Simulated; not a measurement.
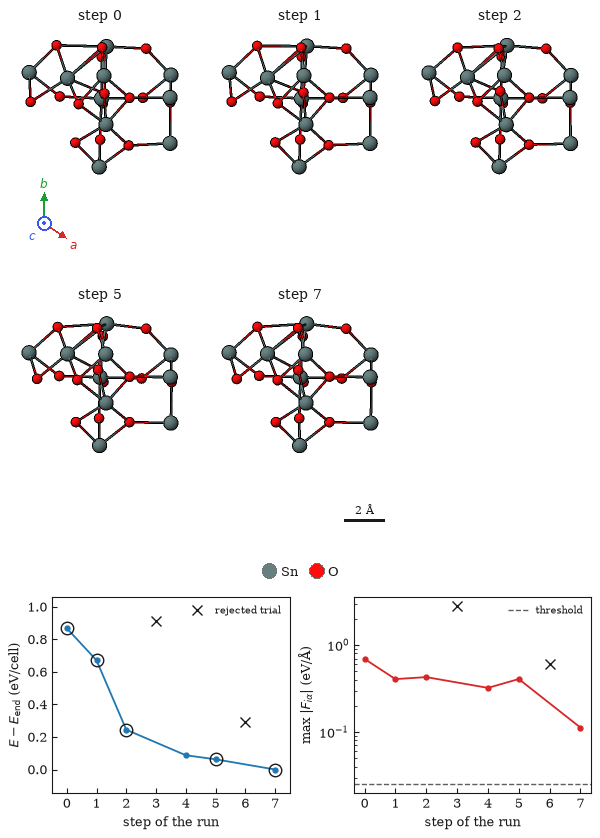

Frames of a relaxation of a defect cell of composition Sn17O32 (cell charge +1), marked on the history of the run. The picture is a ball-and-stick view of the atoms within 4.2 Å of the atom that moves most (axes of the cell of the calculation (origin shifted)), seen along the c axis.

Case: Sn interstitial, charge +1, atoms relaxed at the host's cell.

Method: DFT PBE, scalar-relativistic, plane waves, PAW. Settings: plane-wave cutoff 420 eV; k-point mesh 2 × 2 × 2; occupations gaussian; smearing width 0.01 eV; mesh shifted by (0.5, 0.5, 0.5); collinear spin; atoms relaxed in a fixed cell; force threshold 0.025 eV/Å; at most 45 steps.

Question: What happens along the run?

Answer: The run was cut off at its time limit before the relaxation converged, so the last structure is only a point on the way. The energy falls by 0.869 eV per cell of the calculation in 5 accepted moves (7 points after the start). The largest force component goes from 0.69 to 0.11 eV/Å. The line search rejected the trial steps at points 3, 6 of the run, counted from 0. The largest moves, 0.35 Å, are those of O atoms. Largest moves by element: O 0.35 Å, Sn 0.24 Å. The lattice vectors keep their values. Among the contacts that change: O–Sn 2.533 → 2.150 Å, O–Sn 2.227 → 2.007 Å, O–Sn 2.312 → 2.134 Å, Sn–Sn 2.812 → 2.923 Å. Among the angles between lasting bonds that change: Sn–O–Sn 118.2° → 131.5°, Sn–O–Sn 128.2° → 120.0°, Sn–O–Sn 84.8° → 92.8°. The program noted that the starting moments weren't kept. The run took 16 min on 4 threads of Arm Neoverse V2, with other jobs on the host, peak memory 3.4 GiB. From step 0 to 1: O atoms move most (0.07 Å), energy −0.197 eV per cell of the calculation. From step 1 to 2: O atoms move most (0.18 Å), energy −0.427 eV per cell of the calculation. From step 2 to 5: a Sn atom moves most (0.16 Å), energy −0.182 eV per cell of the calculation. From step 5 to 7: O atoms move most (0.05 Å), energy −62.7 meV per cell of the calculation.

```json
{"step": "0", "E − E(0), meV/atom": "0.00", "largest force component, eV/Å": "0.6917", "note": ""}
{"step": "1", "E − E(0), meV/atom": "-4.03", "largest force component, eV/Å": "0.4058", "note": ""}
{"step": "2", "E − E(0), meV/atom": "-12.73", "largest force component, eV/Å": "0.4279", "note": ""}
{"step": "3", "E − E(0), meV/atom": "0.96", "largest force component, eV/Å": "2.8340", "note": "rejected"}
{"step": "4", "E − E(0), meV/atom": "-15.94", "largest force component, eV/Å": "0.3217", "note": ""}
{"step": "5", "E − E(0), meV/atom": "-16.45", "largest force component, eV/Å": "0.4066", "note": ""}
{"step": "6", "E − E(0), meV/atom": "-11.72", "largest force component, eV/Å": "0.6131", "note": "rejected"}
{"step": "7", "E − E(0), meV/atom": "-17.73", "largest force component, eV/Å": "0.1125", "note": ""}
```

Limits of the set-up: the cell is charged, on a uniform background, and energies carry no finite-size correction.
